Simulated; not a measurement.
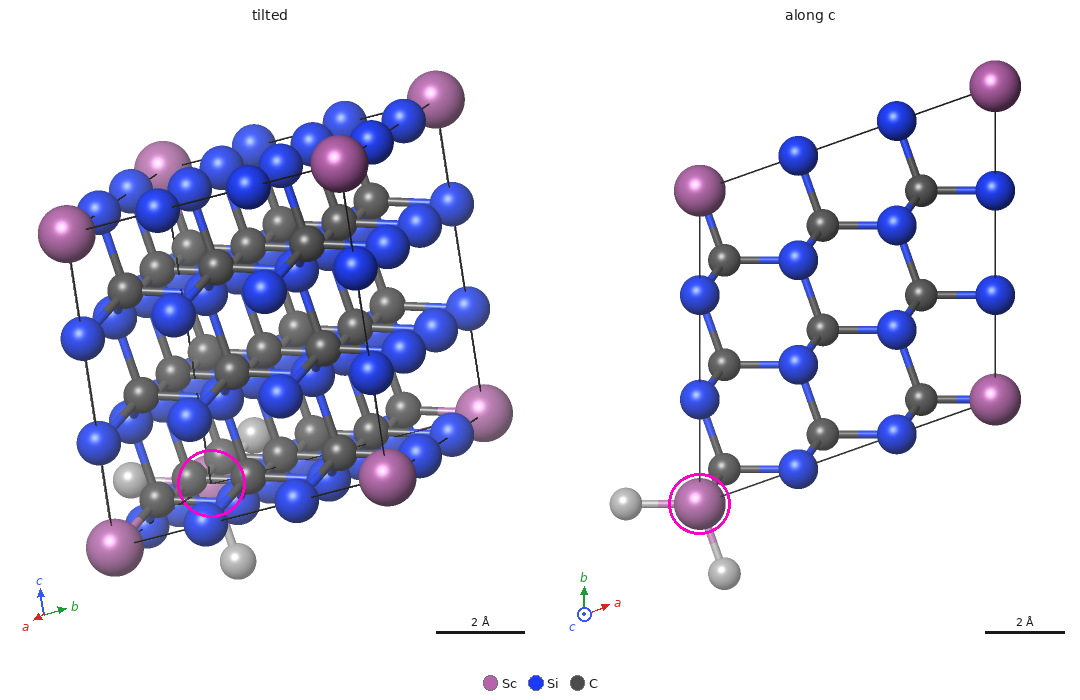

A ball-and-stick picture of a crystal structure, seen slightly off an axis and along the c axis. Atoms at the boundary of the simulation cell (the box) are drawn once for each face, edge or corner they touch. The neighbours of the ringed atom that lie outside the box are added in fainter colours.

The composition is ScSi$_{26}$C$_{27}$.

> What surrounds each Si atom?

Each Si has four C in a tetrahedral arrangement at about 1.9 Å.

> How do the bonded atoms link up through the crystal?

The bonds build a three-dimensional framework.

It goes back to a structure as deposited in the Crystallography Open Database, repeated into a supercell with a point defect put in. Earlier steps of the study may have refined or changed the cell and positions. A calculation with the program used it as input.

At this level of theory the cell isn't at rest (compressed, at 6 GPa and force components up to 3.5 eV/Å), so its distances can differ from those at equilibrium, the more so the softer the solid.

The run behind this (54 atoms in its input) needed 49 s (wall time) on one thread of Intel Xeon Platinum 8488C (Sapphire Rapids). Launch command: `dft run input.yaml --threads 1 --pin off --max-ram 3072MiB --backend cpu --events-out ev --progress --plain --runs-dir out`. The host was shared with other jobs. The program was a development build.
